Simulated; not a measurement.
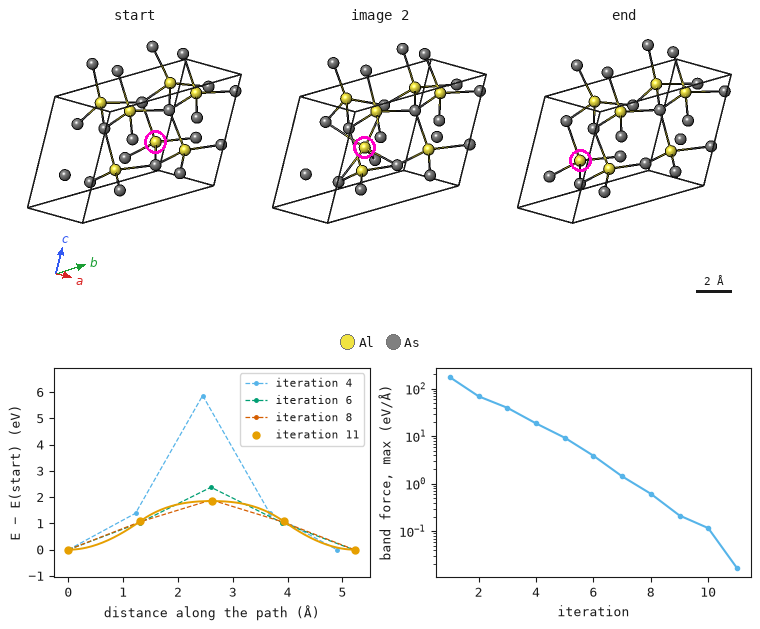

NEB run on a defect cell of composition Al7As8 (cell charge −3) with an Al vacancy (15 atoms in the cell). Images are numbered from 0 (start) to 4 (end). The plot follows the band through its iterations. Style: ball-and-stick. Shown: the reduced simulation cell (origin moved), slightly off an axis. The moving atom is ringed, with any periodic copies. Lengths and directions refer to the drawn axes. Bonds to atoms that aren't drawn are left out.

Theory: DFT PBE, scalar-relativistic, plane waves, PAW. Run with plane-wave cutoff 420 eV; k-point mesh 4 × 4 × 4; Gaussian smearing 0.05 eV; 3 movable images; no climbing image; force threshold 0.05 eV/Å; iteration limit 60.

How did the profile develop, and is the result final?

Answer. The run is converged, with reservations. The band converged in 11 iterations. The largest component of the band force went from 170 to 0.017 eV/Å. No image climbed, so unless symmetry puts the highest image on the saddle point, the true maximum along this path can be higher. The first iteration put the highest image at 49.22 eV. The barrier is about 1.85 eV in both directions, with image 2 at the top; the ends have the same energy.

Limits of the set-up: the periodic images lie only 8.1 Å apart, so the values are limited by the cell's size; the cell is charged, on a uniform background, and energies carry no finite-size correction.

The run took roughly 50 core-minutes on a shared host.
